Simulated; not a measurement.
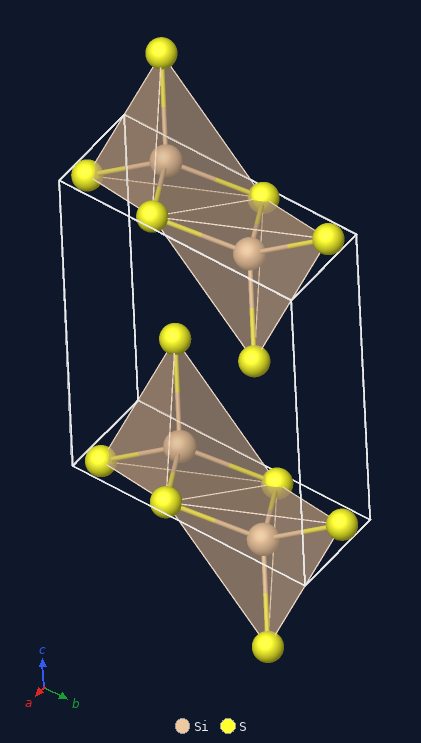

The structure above is drawn in polyhedral style and viewed slightly off an axis. One simulation cell is framed, with atoms on its boundary repeated. Some atoms of the next cells are drawn as well.

Input used:
```yaml
crystal:
  lattice:
    - [-2.7433936244, 4.8180836088, 2.7616521808]
    - [2.7433936244, -4.8180836088, 2.7616521808]
    - [2.7433936244, 4.8180836088, -2.7616521808]
  atoms:
    - { symbol: Si, position: [0.75, 0.75, 0.0] }
    - { symbol: Si, position: [0.25, 0.25, 0.0] }
    - { symbol: S, position: [0.1177771225, 0.2122163257, 0.3299934483] }
    - { symbol: S, position: [0.8822228775, 0.7877836743, 0.6700065517] }
    - { symbol: S, position: [0.6177771225, 0.2877836743, 0.9055607968] }
    - { symbol: S, position: [0.3822228775, 0.7122163257, 0.0944392032] }
kpoints:
  mp_grid: { grid: [6, 6, 6] }
  band_path:
    path:
      - [0.0, 0.0, 0.0]
      - [0.5, -0.5, 0.5]
      - [0.3310527202, -0.3310527202, 0.6689472798]
      - [-0.3310527202, 0.3310527202, 0.3310527202]
      - [0.3321351973, 0.3321351973, -0.3321351973]
      - [0.6678648027, -0.3321351973, 0.3321351973]
      - [0.0, 0.5, 0.0]
      - [0.25, 0.25, 0.25]
      - [0.5, 0.0, 0.0]
      - [0.270833, -0.270833, -0.270833]
      - [0.411458, 0.416667, -0.416667]
    npoints: 1
hamiltonian:
  xc: r2scan
scf:
  occupations: { method: fixed }
  n_extra_bands: 5
output:
  forces: true
  stress: true
  eigenvalues: true
```
Run as:
```sh
dft run input.yaml --threads 2 --pin off --max-ram 18432MiB --backend cpu --events-out ev --progress --plain --runs-dir out
```

Theory: DFT, r2SCAN, plane waves, PAW. Numerical settings: a cutoff energy of 500 eV, a 6×6×6 mesh of k-points, no spin polarisation.

**Predict the gap.**

An insulator at this level, with a gap of 3.12 eV, indirect; the smallest direct gap is 3.49 eV.

**What is the pressure at this volume?**

The computed pressure is 0.5 GPa (compressed: it would expand).

Starting structure: a structure as deposited in the Crystallography Open Database. Earlier steps of the study may have refined or changed the cell and positions. An electronic-structure calculation with the program was run on it.

Cost: the r2SCAN single point behind this (6 atoms in its input) needed 8 s (wall time) on 2 threads of AMD EPYC 7R13 (Zen 3), with a peak memory of 1.1 GiB. The host was shared with other jobs. The program was a development build.
